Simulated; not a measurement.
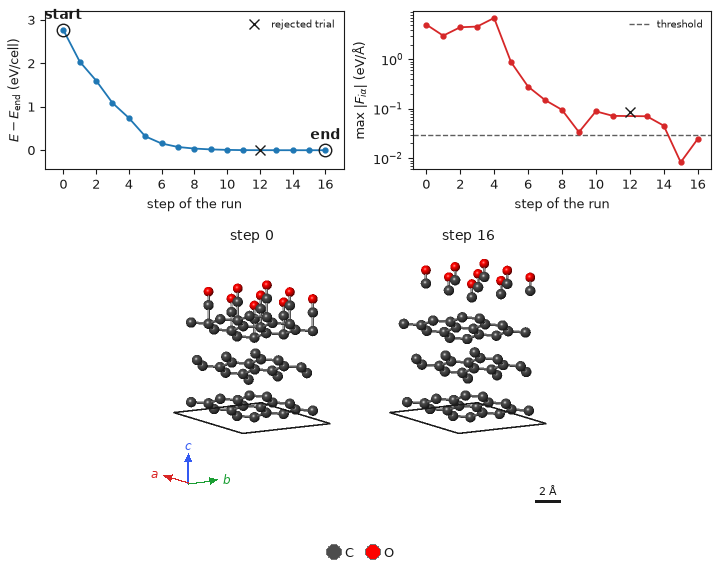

First and last geometry of a constrained relaxation of a slab of composition C7O (cut from the Fmmm phase), with the history of the run. Style: ball-and-stick. Shown: the 3 × 3 repeat of the cell, outlined in the plane, without the vacuum, from a free direction.

Case: CO put at a top C site. The slab is the (0 0 1) face of C with CO on it. 2 atoms are held fixed.

The calculation used an electronic-structure code, DFT PBE+D3(BJ), scalar-relativistic, plane waves, PAW. Settings: plane-wave cutoff 420 eV; k-point mesh 12 × 12 × 1; occupations gaussian; smearing width 0.05 eV; no spin polarisation; dipole correction; atoms relaxed in a fixed cell; force threshold 0.03 eV/Å; at most 70 steps.

**Read the history and describe the run.**

It converged. The energy falls by 2.769 eV per cell of the calculation in 15 accepted moves (16 points after the start). Largest force component: 5.1 eV/Å at the start, 0.025 eV/Å at the end. The line search rejected the trial step at point 12 of the run, counted from 0. The largest moves, 1.81 Å, are those of C and O atoms. Largest moves by element: C 1.81 Å, O 1.79 Å. The cell stays as it was. Among the contacts that change: C–C 1.580 → 3.440 Å, C–C 2.126 → 3.829 Å, C–C 2.126 → 3.501 Å, C–O 1.150 → 1.134 Å. Bonds break: C–C (1.58 → 3.44 Å). The run may lie on a higher electronic state than the lowest, so the end point isn't shown to be the ground-state structure.

```json
{"step": "0", "E − E(0), meV/atom": "0.00", "largest force component, eV/Å": "5.0849", "note": ""}
{"step": "1", "E − E(0), meV/atom": "-91.05", "largest force component, eV/Å": "3.0272", "note": ""}
{"step": "2", "E − E(0), meV/atom": "-145.58", "largest force component, eV/Å": "4.4752", "note": ""}
{"step": "3", "E − E(0), meV/atom": "-209.99", "largest force component, eV/Å": "4.6226", "note": ""}
{"step": "4", "E − E(0), meV/atom": "-253.16", "largest force component, eV/Å": "6.8963", "note": ""}
{"step": "5", "E − E(0), meV/atom": "-306.07", "largest force component, eV/Å": "0.8819", "note": ""}
{"step": "6", "E − E(0), meV/atom": "-326.78", "largest force component, eV/Å": "0.2834", "note": ""}
{"step": "7", "E − E(0), meV/atom": "-336.79", "largest force component, eV/Å": "0.1514", "note": ""}
{"step": "8", "E − E(0), meV/atom": "-341.39", "largest force component, eV/Å": "0.0960", "note": ""}
{"step": "9", "E − E(0), meV/atom": "-343.79", "largest force component, eV/Å": "0.0339", "note": ""}
{"step": "10", "E − E(0), meV/atom": "-345.16", "largest force component, eV/Å": "0.0894", "note": ""}
{"step": "11", "E − E(0), meV/atom": "-345.89", "largest force component, eV/Å": "0.0723", "note": ""}
{"step": "12", "E − E(0), meV/atom": "-345.48", "largest force component, eV/Å": "0.0886", "note": "rejected"}
{"step": "13", "E − E(0), meV/atom": "-346.09", "largest force component, eV/Å": "0.0711", "note": ""}
{"step": "14", "E − E(0), meV/atom": "-346.14", "largest force component, eV/Å": "0.0459", "note": ""}
{"step": "15", "E − E(0), meV/atom": "-346.16", "largest force component, eV/Å": "0.0084", "note": ""}
{"step": "16", "E − E(0), meV/atom": "-346.18", "largest force component, eV/Å": "0.0246", "note": ""}
```

Limits of the set-up: the periodic images lie only 2.5 Å apart, so the values are limited by the cell's size.

Timing: the PBE+D3(BJ) relaxation behind this (8 atoms in its input) took 5 min on one thread of Intel Xeon Platinum 8488C (Sapphire Rapids), with a peak memory of 0.46 GiB. The command was `dft run input.yaml --threads 1 --pin off --max-ram 2560MiB --backend cpu --events-out ev --progress --plain --runs-dir out`. The host was shared, and the program was a development build.
